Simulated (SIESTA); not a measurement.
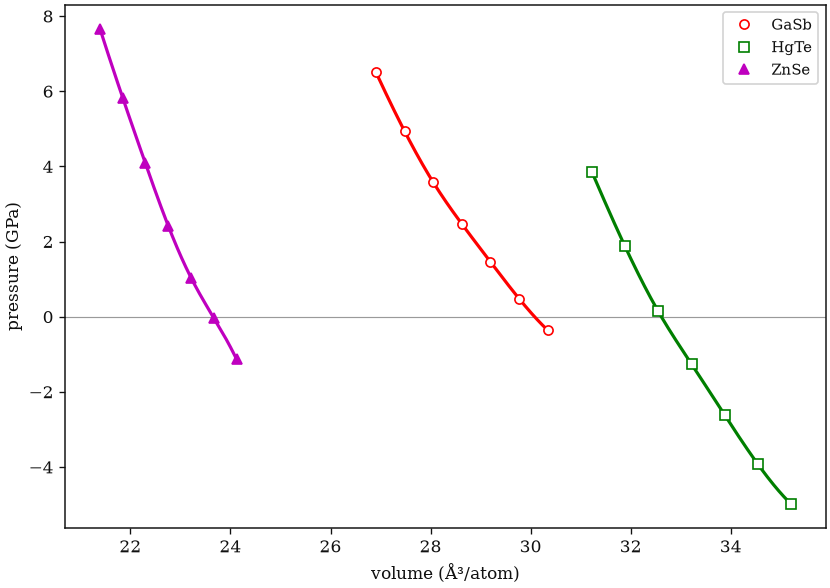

Pressure against volume, with one curve for each compound, for GaSb, HgTe and ZnSe (all in space group F-43m (No. 216)).

Settings that differ: GaSb: k mesh 8×8×8, potentials PseudoDojo-0.4-standard,-converted-to PSML,-two-zetas-on-semicore-shells; HgTe: k mesh 7×7×7, potentials PseudoDojo-0.4-standard, converted-to-PSML; ZnSe: k mesh 8×8×8, potentials PseudoDojo-0.4-standard,-converted-to PSML,-two-zetas-on-semicore-shells.

The fitted equilibrium volumes, smallest first, are ZnSe 23.634, GaSb 30.139, HgTe 32.645 Å³/atom. The fitted bulk moduli, smallest first, are GaSb 39.6, ZnSe 57.6, HgTe 77.0 GPa. For GaSb, the pressure falls from 6.51 GPa at volume 26.91 Å³/atom to −0.36 GPa at 30.34 Å³/atom, and changes sign near 30.10 Å³/atom. For HgTe, the pressure falls from 3.86 GPa at volume 31.22 Å³/atom to −4.99 GPa at 35.21 Å³/atom, and changes sign near 32.62 Å³/atom. For ZnSe, the pressure falls from 7.67 GPa at volume 21.39 Å³/atom to −1.13 GPa at 24.12 Å³/atom, and changes sign near 23.65 Å³/atom.

Calculation (SIESTA 5.4.2): DFT in numerical atomic orbitals with pseudopotentials, no spin polarisation; energies at scaled volumes of the given cell, shape and fractions fixed, counted from the fit's minimum, third-order Birch-Murnaghan fit. Level: PBE.

```tsv
setting	value
occupations	Fermi–Dirac
smearing width	0.05 eV
```

Caveats: basis lacks empty p and d shells (HgTe); basis without polarisation orbitals (HgTe); mulliken charges mean little with such far-reaching orbitals; short basis over semicore shells (HgTe, ZnSe); spin-orbit coupling left out, heavy elements (HgTe); valence orbitals made in semicore potential (HgTe, ZnSe).
